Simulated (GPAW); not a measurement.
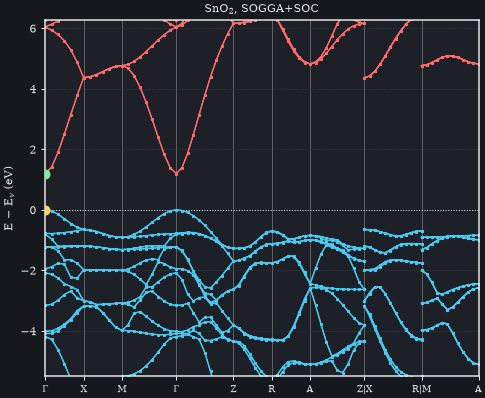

What does this figure show?

Band structure of rutile-type SnO₂, space group P4_2/mnm, 6 atoms in the cell (a = 4.738 Å, c = 3.187 Å (tetragonal axes)). Method: SOGGA, PAW data sets generated in the run's folder for this functional, spin-orbit coupling, no magnetisation, 4×4×5 k mesh, 800 eV cutoff (GPAW). Energies are counted from the top of the valence band.

A semiconductor. The gap along this path is 1.20 eV and direct: both edges lie at Γ. The direct gaps are 5.02 eV at X, 1.20 eV at Γ and 5.68 eV at M.

The k mesh is coarse. Spin-orbit coupling was added after a scalar SCF, so levels and gaps hold it while energy, forces, pressure and moments don't. This program's spin-orbit splittings come out too wide for heavy elements. LDA, GGA and most meta-GGA functionals understate gaps.

The SOGGA band structure behind this (6 atoms in its input) needed 3.5 min of wall time on one thread of Intel Xeon Platinum 8259CL (Skylake/Cascade Lake). The host was shared, so the time is rough.
